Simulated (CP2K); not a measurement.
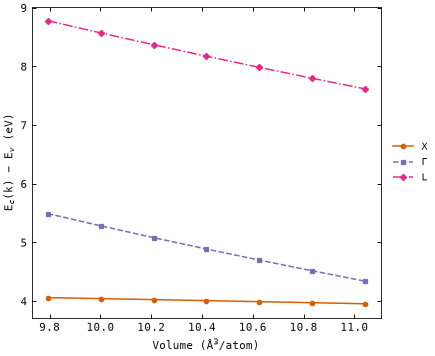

Lowest conduction level at each named k point, counted from the valence-band top at Γ.

System: zincblende AlN, space group F-43m, 2 atoms in the primitive cell. The cell is scaled uniformly. Method: r2SCAN, POTENTIAL_UZH Al GTH-SCAN-q3, N GTH-SCAN-q5; TZVP-MOLOPT-SCAN-GTH basis, no spin polarisation, no spin-orbit coupling, 10×10×10 k mesh, Fermi-Dirac smearing of 0.01 eV (CP2K 2026.2).

Question: How does each level move from 9.79 Å³/atom to 11.04 Å³/atom?

Answer: X falls by 0.11 eV, Γ falls by 1.15 eV and L falls by 1.16 eV.

Question: Which of these conduction levels is lowest, and does that change?

Answer: The lowest is the one at X, over the whole range, so among these points the gap stays indirect.

Question: What are the deformation potentials dE/d ln V?

Answer: Straight lines against ln V have slopes of −0.9 eV at X, −9.6 eV at Γ and −9.7 eV at L.

The values:
```
       volume  X (eV)  Γ (eV)  L (eV)
 9.79 Å³/atom    4.06    5.49    8.78
10.00 Å³/atom    4.04    5.28    8.57
10.21 Å³/atom    4.02    5.08    8.37
10.42 Å³/atom    4.01    4.89    8.17
10.63 Å³/atom    3.99    4.70    7.98
10.83 Å³/atom    3.97    4.52    7.80
11.04 Å³/atom    3.95    4.34    7.62
```

The basis of atomic orbitals isn't converged, which shifts gaps and empty levels. LDA, GGA and most meta-GGA functionals understate gaps. The usual form of AlN is wurtzite.

Run times: 7 timed runs behind this (r2SCAN single point; inputs of 2 atoms) took 64 to 87 s of wall time each (median 65 s), on 2 threads of Arm Neoverse N1. Launch command: `OMP_NUM_THREADS=2 cp2k.psmp -i aln_eos.inp -o aln_eos.out`. The hosts were shared with other jobs.
